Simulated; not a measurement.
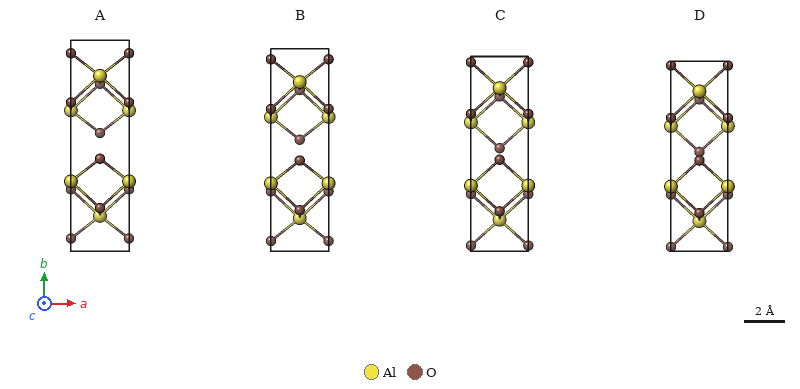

4 geometries from one relaxation of crystalline AlO2 (set up in Cmcm), in shuffled order. Style: ball-and-stick. Shown: the conventional cell (2 times the calculation's cell), along the c axis. Lengths and directions refer to the drawn axes.

The run lets cell and atoms move.

All numbers below come from Kohn-Sham DFT of a periodic cell, PBE, built-in PAW. Settings: plane-wave cutoff 420 eV; k-point mesh 9 × 9 × 7; occupations fermi-dirac; smearing width 0.05 eV; no spin polarisation; cell and atoms relaxed; force threshold 0.01 eV/Å; at most 40 steps.

Question: Put them in the order of the run, from the start to the converged end.

Answer: A, B, D, C. They are steps 0, 1, 3, 14, at +0.706 eV per cell of the calculation, +0.470 eV per cell of the calculation, +0.112 eV per cell of the calculation relative to the last. The largest moves relative to the cell, 0.31 Å, are those of O atoms. By element the largest moves are O 0.31 Å, Al 0.06 Å. The drawn cell changes as follows: a 2.976 → 2.939 Å (−1.3 %), b 10.806 → 9.981 Å (−7.6 %), c 3.647 → 3.624 Å (−0.6 %); the volume changes by −9.4 %. Near-neighbour distances that change, for instance: Al–O 1.885 → 1.977 Å, Al–O 2.017 → 1.975 Å, Al–O 1.868 → 1.862 Å. Bond angles that change, for instance: Al–O–Al 104.3° → 96.0°, O–Al–O 104.3° → 96.0°, O–Al–O 175.4° → 179.9°. The space group stays Cmcm (No. 63). After 10 accepted moves (14 points after the start) the energy has fallen by 0.706 eV per cell of the calculation. The largest force component goes from 0.7 to 0.0018 eV/Å. The pressure goes from −1.16 to 0.00 GPa. The line search rejected the trial step at point 5 of the run, counted from 0. The SCF was repeated 3 times at an unchanged geometry on a basis and grid sized afresh for the cell, which shifted the energy by 15.1 meV per cell of the calculation at most. The run took 44 s on 2 threads of Arm Neoverse V2, with other jobs on the host, peak memory 0.41 GiB.
